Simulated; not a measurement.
# A series of single points on Cu₂O

System: Cu₂O (Aem2, 6 atoms in the cell).
Method: DFT PBEsol, scalar-relativistic, plane waves, PAW, no spin polarisation.

The 8 runs differ only in the geometry, by a shift of atoms along one path in a fixed cell. The shift s is measured from run 5: Cu3 moves along the Cartesian direction (0.41, 0.41, 0.82), and Cu1, Cu2 and Cu4 with it in fixed proportion. The structure derives from an entry of the Crystallography Open Database.

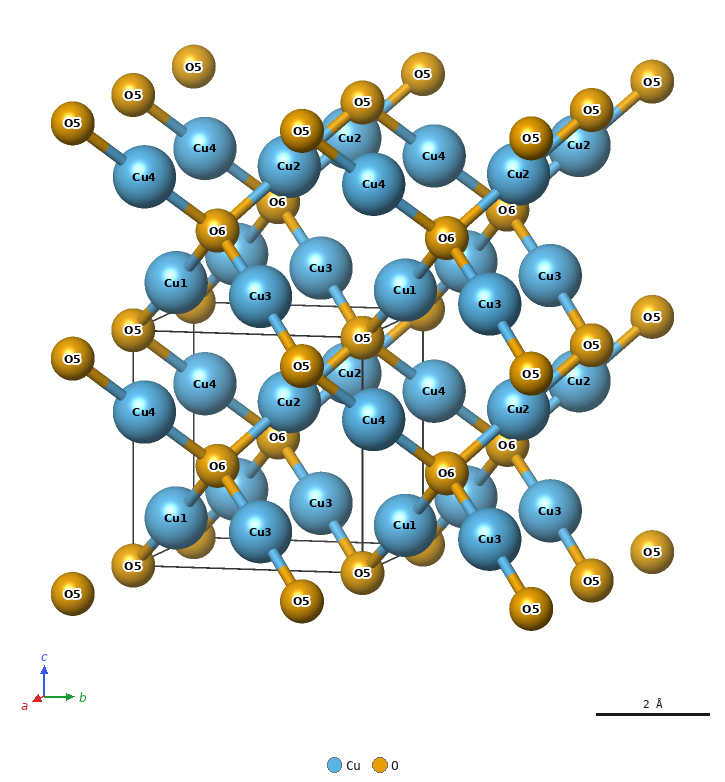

Figure 1. The structure of run 5 (ball-and-stick view of the cell of the calculation, repeated 2 × 2 × 2, seen slightly off an axis; atoms are numbered from 1 in the order of the input). An atom can appear more than once, as a periodic image.

**Input of run 5**
```yaml
crystal:
  lattice:
    - [4.2223528011, 0.0, 0.0]
    - [0.0, 4.2223528011, 0.0]
    - [0.0, 0.0, 4.2223528011]
  atoms:
    - { symbol: Cu, position: [0.2543509327, 0.2543509327, 0.2412981345] }
    - { symbol: Cu, position: [0.2456490673, 0.7456490673, 0.75] }
    - { symbol: Cu, position: [0.7543509327, 0.7543509327, 0.2587018655] }
    - { symbol: Cu, position: [0.7456490673, 0.2456490673, 0.75] }
    - { symbol: O, position: [0.0, 0.0, 0.0] }
    - { symbol: O, position: [0.5, 0.5, 0.5] }
basis:
  ecutwfc: 420
kpoints:
  mp_grid: { grid: [8, 8, 8] }
hamiltonian:
  xc: pbesol
scf:
  occupations: { method: gaussian, width: 0.05 }
output:
  forces: true
  stress: true
  eigenvalues: true
```

Command:
```bash
dft run input.yaml --threads 2 --pin off --max-ram 5120MiB --backend cpu --events-out ev --progress --plain --runs-dir out
```

Run 2 differs from it as follows:
```diff
-    - { symbol: Cu, position: [0.2543509327, 0.2543509327, 0.2412981345] }
-    - { symbol: Cu, position: [0.2456490673, 0.7456490673, 0.75] }
-    - { symbol: Cu, position: [0.7543509327, 0.7543509327, 0.2587018655] }
-    - { symbol: Cu, position: [0.7456490673, 0.2456490673, 0.75] }
+    - { symbol: Cu, position: [0.2441987563, 0.2441987563, 0.2616024873] }
+    - { symbol: Cu, position: [0.2558012437, 0.7558012437, 0.75] }
+    - { symbol: Cu, position: [0.7441987563, 0.7441987563, 0.2383975127] }
+    - { symbol: Cu, position: [0.7558012437, 0.2558012437, 0.75] }
```

**Results, with one run withheld**

| run | shift s of Cu3 (Å) | free energy per atom, from the lowest run given (meV) | pressure (GPa) | gap on the mesh (eV) | force along the path (eV/Å) |
| --- | --- | --- | --- | --- | --- |
| 1 | −0.1650 | 3.56 | −0.16 | 0.52 | 0.374 |
| 2 | −0.1050 | ? | ? | ? | ? |
| 3 | −0.0300 | 0.00 | 0.00 | 0.56 | −0.044 |
| 4 | −0.0150 | 0.16 | −0.01 | 0.56 | −0.087 |
| 5 | 0.0000 | 0.44 | −0.03 | 0.56 | −0.132 |
| 6 | 0.0300 | 1.33 | −0.07 | 0.55 | −0.224 |
| 7 | 0.0450 | 1.95 | −0.09 | 0.54 | −0.272 |
| 8 | 0.0600 | 2.69 | −0.12 | 0.53 | −0.322 |

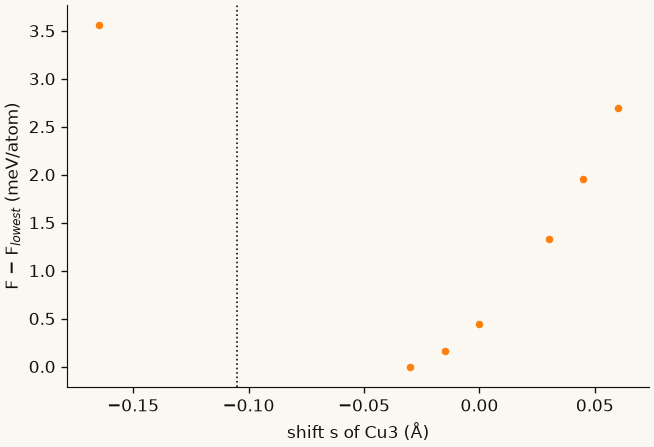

Figure 2. Free energy per atom of the runs given; the dotted line marks run 2.

Fit the runs given and predict run 2.

A cubic polynomial in the coordinate, fitted to the 7 runs given, misses them by under 0.01 meV per atom. With x = s + 0.0107, it reads F = 0.22877 + 16.712 x + 253.4 x² + 33.532 x³ (meV per atom). At run 2 it gives 0.88 meV per atom, and the run itself gives 0.82. The slope of the fit gives a force −dF/ds of 0.181 eV/Å along the path (summed over the atoms that move), and the printed forces give 0.177 eV/Å. The fit has its minimum at s = −0.0439 Å. The gap on the mesh lies between 0.52 eV (run 1) and 0.56 eV (run 3); run 2 has 0.55 eV. These are gaps of this functional on this mesh, which can miss the band edges; they aren't the measured gap.

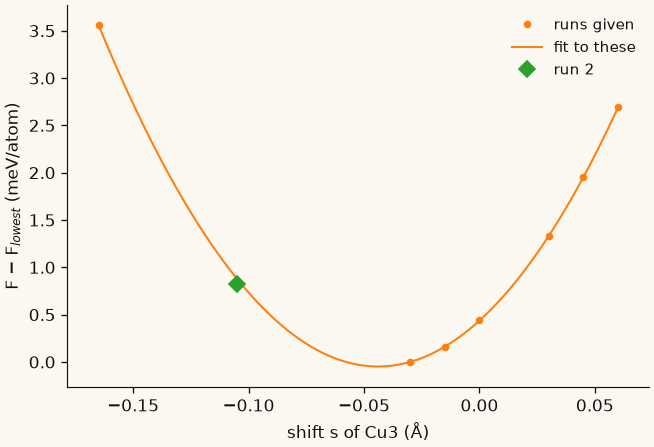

Figure 3. The fit and the withheld run.

**Output, shortened to warnings, some set-up lines, iterations and results (run 2)**
```
Basis set: ecut = 420 eV, 1419 PW (Γ), exchange–correlation on 60×60×60 points (8 copies of the dense FFT grid, shifted against one another)
Symmetry: 4 space group operations
k-points: 105 of 512 (time reversal used)
Initial density: superposition of atomic densities (neutral atoms: chi_scale 0, normalization atom), corrected by the library's trained network
[...]
SCF iter   1: F=—  HF=-27473.989674 eV  |F-HF|=—  |Δ(HF+E_count)|=         —  Δρ=2.02e-2  dr2=2.02e-1  ethr=1.77e-3  ⟨swp⟩=6.1  Hψ=20349  notcnv=0  defer=15
SCF iter   2: F=—  HF=-27473.956234 eV  |F-HF|=—  |Δ(HF+E_count)|=   3.34e-2  Δρ=9.82e-3  dr2=3.76e-2  ethr=2.29e-4  ⟨swp⟩=2.3  Hψ=9876  notcnv=0  defer=316
SCF iter   3: F=—  HF=-27473.942226 eV  |F-HF|=—  |Δ(HF+E_count)|=   1.40e-2  Δρ=4.12e-3  dr2=8.59e-3  ethr=4.27e-5  ⟨swp⟩=2.0  Hψ=9766  notcnv=0  defer=211
SCF iter   4: F=—  HF=-27473.940838 eV  |F-HF|=—  |Δ(HF+E_count)|=   1.39e-3  Δρ=1.43e-3  dr2=1.34e-3  ethr=9.76e-6  ⟨swp⟩=1.9  Hψ=6445  notcnv=0  defer=211
SCF iter   5: F=—  HF=-27473.940633 eV  |F-HF|=—  |Δ(HF+E_count)|=   2.05e-4  Δρ=4.18e-4  dr2=8.05e-5  ethr=1.52e-6  ⟨swp⟩=2.2  Hψ=7086  notcnv=0  defer=211
SCF iter   6: F=—  HF=-27473.940651 eV  |F-HF|=—  |Δ(HF+E_count)|=   1.78e-5  Δρ=9.97e-4  dr2=4.68e-4  ethr=9.15e-8  ⟨swp⟩=2.0  Hψ=9659  notcnv=0  defer=211
SCF iter   7: F=—  HF=-27473.940568 eV  |F-HF|=—  |Δ(HF+E_count)|=   8.26e-5  Δρ=9.30e-5  dr2=4.43e-6  ethr=9.15e-8  ⟨swp⟩=2.0  Hψ=9869  notcnv=0  defer=211
SCF iter   8: F=—  HF=-27473.940568 eV  |F-HF|=—  |Δ(HF+E_count)|=   1.19e-7  Δρ=3.66e-5  dr2=7.28e-7  ethr=5.03e-9  ⟨swp⟩=1.3  Hψ=5768  notcnv=0  defer=211
SCF iter   9: F=-27473.940568 eV  HF=-27473.940568 eV  |F-HF|=1.10e-9  |Δ(HF+E_count)|=   1.17e-8  Δρ=3.47e-6  dr2=7.83e-9  ethr=1.14e-10  ⟨swp⟩=6.3  Hψ=21979  notcnv=0
SCF 1 converged in 9 iterations: F = -27473.940568 eV  dr2 = 7.83e-9
SCF converged after 9 iterations
Free energy (F): -27473.940568 eV
Harris-Foulkes:  -27473.940568 eV  (|F-HF|=1.10e-9)
Internal energy: -27473.940568 eV  (E = F + TS)
E sigma→0 (E₀):  -27473.940568 eV
Fermi energy:    11.573674 eV
--- Per-component energies (eV) ---
  E_band       = -1807.693729
  E_kinetic    = 1545.025405
  E_local      = -19549.141836  (includes V_loc(G=0)·N_el)
  E_nonlocal   = 1682.990184
  E_hartree    = 8521.946692
  E_xc         = -494.751048
  E_vxc        = -639.276799  (∫ρ·V_xc dr)
  E_paw        = -6822.767324  (= ΣΔE_a)
  E_vpaw       = -1891.200621  (= ΣTr[D̂ρ^β])
  E_aug_tail   = 0.005663  (compensation charges beyond the density's cutoff)
  E_ewald      = -12358.143688
  E_core_change = 0.895385  (= ΣΔE_core)
  E_smearing   = -0.000000  (= −TS)
  E_closure    = -0.000000  (closes the sum)
  Σ components = -27473.940568   (vs F -27473.940568, Δ=0.00e0)
--- Forces (eV/Å), atoms counted from 1 ---
  atom   1  Cu     0.02705981     0.02705981    -0.05431334
  atom   2  Cu    -0.02723540    -0.02723540     0.00000000
  atom   3  Cu     0.02705981     0.02705981     0.05431334
  atom   4  Cu    -0.02723540    -0.02723540     0.00000000
  atom   5  O      0.00017550     0.00017550     0.00609431
  atom   6  O      0.00017550     0.00017550    -0.00609431
  max |Σ_I F_I| component: 1.69e-7 eV/Å
--- Stress (GPa, compression-positive) ---
       -0.050842      -0.010517       0.000000
       -0.010517      -0.050842       0.000000
        0.000000       0.000000      -0.026897
  P = ⅓ Tr σ = -0.0429 GPa (-0.429 kbar)
```

Timing: 8 timed runs behind this (PBEsol single point; inputs of 6 atoms) needed 24 to 25 s of wall time each (median 24 s), on 2 threads of Arm Neoverse V1. The hosts were shared, and the program was a development build.
